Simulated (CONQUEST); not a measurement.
**AgI: 7 runs along one coordinate**

System: AgI (P6₃mc, 8 atoms in the cell).
Method: Kohn-Sham DFT of a periodic cell, PBEsol, PseudoDojo NC PBEsol, no spin polarisation (CONQUEST 1.3).

The 7 runs differ only in the geometry, by an even scaling of the cell at fixed fractional positions. The structure derives from an entry of the Crystallography Open Database.

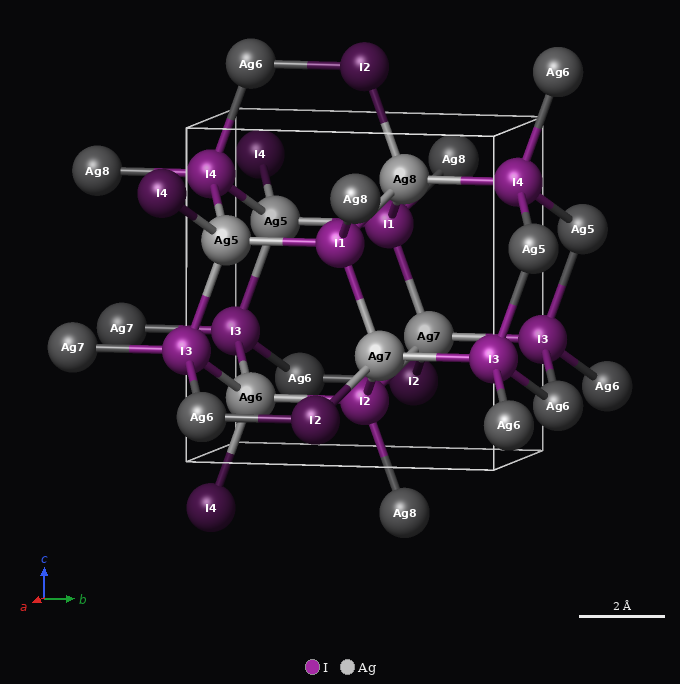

Figure 1. The structure of run 4 (ball-and-stick view of the cell of the calculation, seen slightly off an axis; neighbours outside the cell are drawn fainter; atoms are numbered from 1 in the order of the input).

## Input of run 4
```
IO.Title AgI
IO.Coordinates coords.dat
IO.FractionalAtomicCoords T
IO.Iprint 2
IO.Iprint_init 1
General.NumberOfSpecies 2
General.PseudopotentialType hamann
AtomMove.TypeOfRun static
AtomMove.FullStress T
Grid.PointsAlongX 48
Grid.PointsAlongY 72
Grid.PointsAlongZ 80
DM.SolutionMethod diagon
Diag.MPMesh T
Diag.GammaCentred T
Diag.MPMeshX 6
Diag.MPMeshY 4
Diag.MPMeshZ 4
Diag.kT 0.00183747
minE.SCTolerance 1e-6
SC.MaxIters 100
IO.AtomChargeOutput T
%block ChemicalSpeciesLabel
1 126.900 I
2 107.870 Ag
%endblock
```

Command:
```bash
OMP_NUM_THREADS=1 Conquest
```

Lattice vectors (Å) and fractional positions of run 4:
```
   4.590000    0.000000    0.000000
   0.000000    7.520000    0.000000
   0.000000    0.000000    7.950113
I   0.000000  0.500000  0.666667
I   0.500000  0.500000  0.166667
I   0.000000  0.000000  0.333333
I   0.500000  0.000000  0.833333
Ag  0.000000  0.130000  0.666667
Ag  0.500000  0.130000  0.166667
Ag  0.000000  0.630000  0.333333
Ag  0.500000  0.630000  0.833333
```

Run 5 has the same physical settings and fractional positions; its lattice vectors (Å) are:
```
   4.620398    0.000000    0.000000
   0.000000    7.569803    0.000000
   0.000000    0.000000    8.002764
```

## Results, with one run withheld

| run | volume per atom (Å³) | free energy per atom, from the lowest run given (meV) | pressure (GPa) | gap on the mesh (eV) |
| --- | --- | --- | --- | --- |
| 1 | 32.243 | 18.33 | 2.65 | 1.52 |
| 2 | 32.929 | 8.77 | 1.78 | 1.51 |
| 3 | 33.616 | 2.73 | 0.98 | 1.50 |
| 4 | 34.302 | 0.00 | 0.25 | 1.50 |
| 5 | 34.988 | ? | ? | ? |
| 6 | 35.674 | 2.65 | −0.86 | 1.48 |
| 7 | 36.360 | 7.21 | −1.31 | 1.48 |

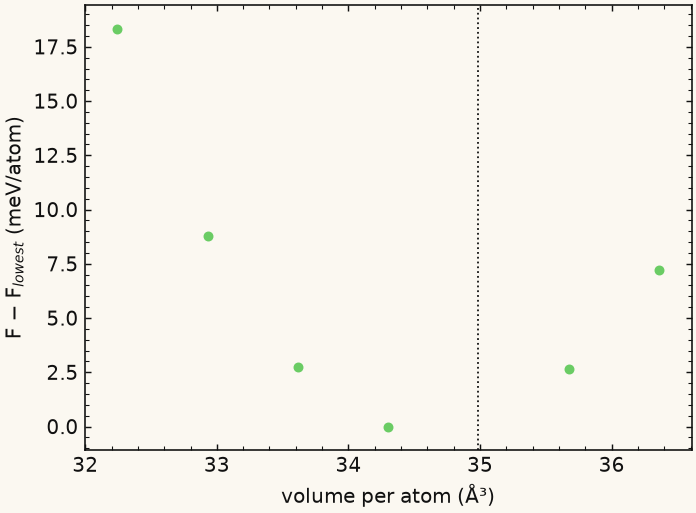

Figure 2. Free energy per atom of the runs given; the dotted line marks run 5.

Estimate the energy of run 5 from the others.

A cubic polynomial in V^(−2/3) (the Birch–Murnaghan form), fitted to the 6 runs given, misses them by at most 0.06 meV per atom. With x = V^(−2/3) − 0.09503 Å⁻², it reads F = 0.41926 + 1534.5 x + 8.7154e+05 x² + 9.0877e+06 x³ (meV per atom). At run 5 it gives 0.10 meV per atom, and the run itself gives 0.17. The slope of the fit gives a pressure −dF/dV of −0.31 GPa there, and the run prints −0.34 GPa. The fit has its minimum at 34.622 Å³ per atom, where V d²F/dV² gives 30.9 GPa. Cell shape and fractional positions are held, so this is the stiffness under even scaling; the relaxed bulk modulus wasn't computed. The gap on the mesh goes, without turning, from 1.52 eV in run 1 to 1.48 eV in run 7; run 5 has 1.49 eV. These are gaps of this functional on this mesh, which can miss the band edges; they aren't the measured gap.

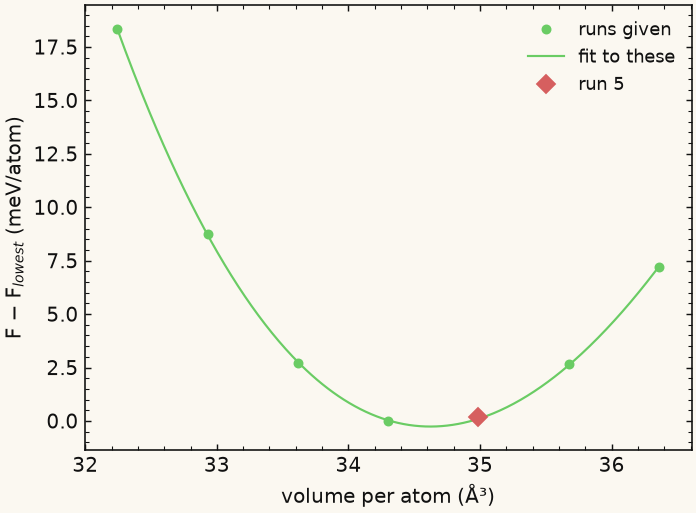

Figure 3. The fit and the withheld run.

## Some lines of the output (run 5)
```
[...]
      Using Fermi-Dirac smearing
          DFT Total Energy                 :      -671.350655780536499 Ha
          DFT Total Energy                 :      -671.376236714429524 Ha
          DFT Total Energy                 :      -671.378703816856842 Ha
          DFT Total Energy                 :      -671.378710131237085 Ha
          DFT Total Energy                 :      -671.378711800334713 Ha
          DFT Total Energy                 :      -671.378711797021651 Ha
      |* DFT total energy        =      -671.378711797021651 Ha
    force: Average pressure:     -0.33898909 GPa
```

Notes: With a small basis of atomic orbitals these values can differ much from converged plane-wave results.

Cost: 7 timed runs behind this (PBEsol equation of state) took 50 to 57 s of wall time each (median 51 s), on one thread of Intel Xeon Platinum 8488C (Sapphire Rapids). The hosts were shared, so the times are rough.
